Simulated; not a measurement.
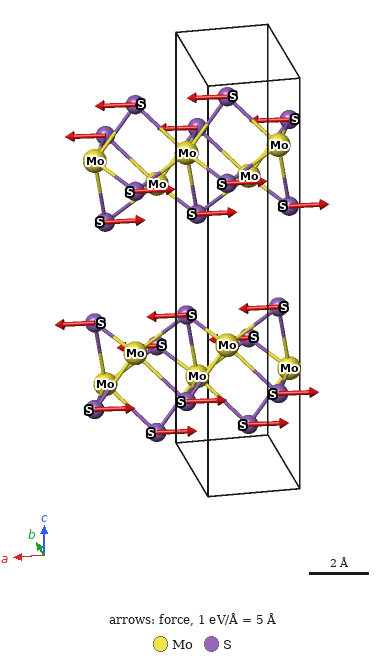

Starting geometry of solid MoS2 (set up in C2/c) with the computed forces as red arrows. A ball-and-stick model of the conventional cell (2 times the calculation's cell), repeated 2 × 1 × 1 with one cell outlined, seen from a free direction. Lengths and directions refer to the drawn axes.

Case: shear of c along a, cell held, atoms relaxed: +2.0 %.

Theory: DFT PBE, scalar-relativistic, plane waves, PAW.

Input
```yaml
crystal:
  lattice:
    - [3.1850687718, 0.0, 0.0]
    - [-1.5925343859, 2.7583504691, 0.0]
    - [0.296160063, 0.0, 14.8080031482]
  atoms:
    - { symbol: Mo, position: [0.6666666667, 0.3333333333, 0.25] }
    - { symbol: Mo, position: [0.3333333333, 0.6666666667, 0.75] }
    - { symbol: S, position: [0.6666666667, 0.3333333333, 0.6444804121] }
    - { symbol: S, position: [0.3333333333, 0.6666666667, 0.3555195879] }
    - { symbol: S, position: [0.6666666667, 0.3333333333, 0.8555195879] }
    - { symbol: S, position: [0.3333333333, 0.6666666667, 0.1444804121] }
basis:
  ecutwfc: 420
kpoints:
  mp_grid: { grid: [12, 12, 2] }
hamiltonian:
  xc: pbe
scf:
  occupations: { method: gaussian, width: 0.02 }
output:
  forces: true
  stress: true
  eigenvalues: true
relax:
  adjacent_minimum: "off"
  f_tol: 0.008
  max_steps: 40
```

Run as
```bash
dft run input.yaml --threads 1 --pin off --max-ram 2560MiB --backend cpu --events-out ev --progress --plain --runs-dir out
```

Q: What follows when this structure is relaxed?

A: It isn't relaxed: the largest force vector, on S atoms, is 0.28 eV/Å. The atoms end up moving mostly along the starting forces (cosine between the two patterns 1.00). Over 2 accepted moves (4 points after the start) the energy falls by 2.9 meV per atom. Largest force component: 0.28 eV/Å at the start, 0.0022 eV/Å at the end. The line search rejected the trial step at point 3 of the run, counted from 0. 1 step only repeated the SCF at the same geometry. The largest moves, 0.031 Å, are those of S3, S4, S5 and S6. S4 goes along +a. Mo stays in place. The cell stays as it was. Near-neighbour distances that change, for instance: Mo1–S4 2.434 → 2.413 Å, Mo1–S4 (another image) 2.393 → 2.413 Å. The space group stays C2/c (No. 15).

The PBE relaxation behind this (6 atoms in its input) needed 37 s of wall time on one thread of Intel Xeon 6975P-C (Granite Rapids), with a peak memory of 0.62 GiB. The host was shared with other jobs. The program was a development build.
